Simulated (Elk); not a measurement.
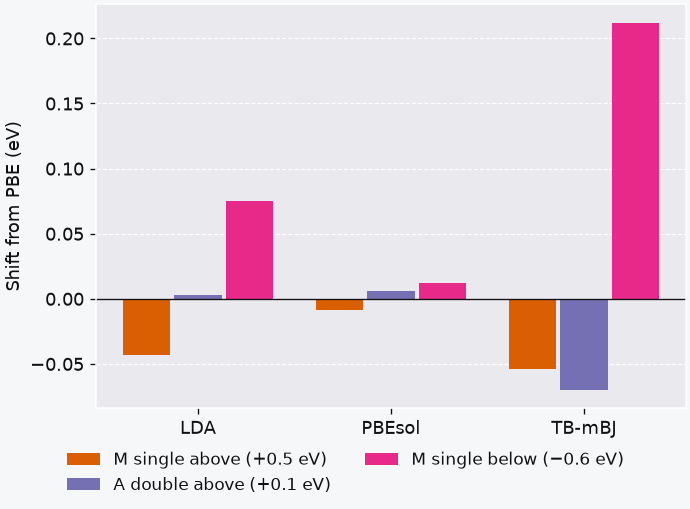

Levels near the Fermi level of hcp Ti, space group P6_3/mmc, 2 atoms in the cell (a = 2.950 Å, c = 4.680 Å (hexagonal axes)), a metal, by four methods on one cell, as shifts from PBE. Each level is counted from the Fermi level of its run and named by k point, degeneracy (spin aside) and side; the legend gives its PBE energy.

> Which method departs most from PBE, and how?

TB-mBJ: it moves M single above by −0.05 eV, A double above by −0.07 eV and M single below by +0.21 eV. At these levels the other methods stay within 0.07 eV of PBE.

```
method  M single above (eV)  A double above (eV)  M single below (eV)
   LDA                 0.45                 0.09                −0.56
   PBE                 0.50                 0.09                −0.63
PBEsol                 0.49                 0.10                −0.62
TB-mBJ                 0.44                 0.02                −0.42
```

Settings. LDA: all-electron APW+lo, 10×10×6 k mesh, Fermi-Dirac smearing of 0.05 eV (Elk 11.2.3 (patched build)). PBE: all-electron APW+lo, 10×10×6 k mesh, Fermi-Dirac smearing of 0.05 eV (Elk 11.2.3 (patched build)). PBEsol: all-electron APW+lo, 10×10×6 k mesh, Fermi-Dirac smearing of 0.05 eV (Elk 11.2.3 (patched build)). TB-mBJ: all-electron APW+lo, 10×10×6 k mesh, Fermi-Dirac smearing of 0.05 eV (Elk 11.2.3 (patched build)). No run carries moments or holds spin-orbit coupling.

The k mesh is thin for a metal, so its Fermi level is uncertain. TB-mBJ: this is a model potential without an energy functional, so only levels have meaning. The Fermi levels are those of this mesh and smearing.

Wall-clock times with 2 atoms in the input: PBEsol band structure, 25 s on 2 threads; PBE band structure, 28 s on 2 threads; LDA band structure, 30 s on 2 threads; TB-mBJ band structure, 49 s on 4 threads. They ran on various AMD EPYC and Arm Neoverse processors. Launch command of the longest: `OMP_NUM_THREADS=4 elk`. The times give a sense of scale, and aren't a controlled comparison. The hosts were shared with other jobs.
